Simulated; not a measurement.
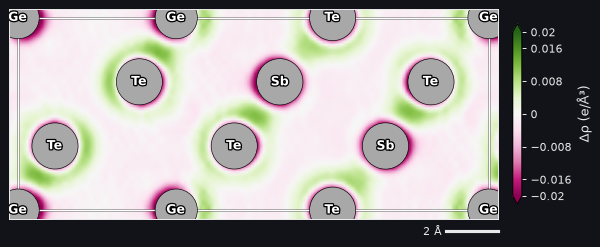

Ge$_{2}$Sb$_{2}$Te$_{5}$. Difference of the valence pseudo-densities of two functionals at the same geometry, on the (110) plane of the calculation cell: one of LDA and r2SCAN less the other.

Space group P-3m1; a cell that goes back to a database of computed crystals (as listed there, or changed since), not necessarily the ambient phase.

Both computed with an electronic-structure code (plane waves, PAW), on the same k-point mesh. Grey discs cover the atomic cores.

Which was subtracted from which, and what does the map show?

It is r2SCAN less LDA. Against LDA, r2SCAN gives less density around Sb (−0.008 e/Å³ on average at 1.0 Å from the nucleus) and a change of +0.012 e/Å³ at the midpoint of Ge–Te, +0.011 e/Å³ at the midpoint of Sb–Te and +0.008 e/Å³ at the midpoint of Sb–Te.

Wall-clock times with 9 atoms in the input: LDA single point, 3.7 min; r2SCAN single point, 6.2 min. They ran on 2 threads of Arm Neoverse V1. Each time covers all that its run computed. The hosts were shared with other jobs. The program was a development build.
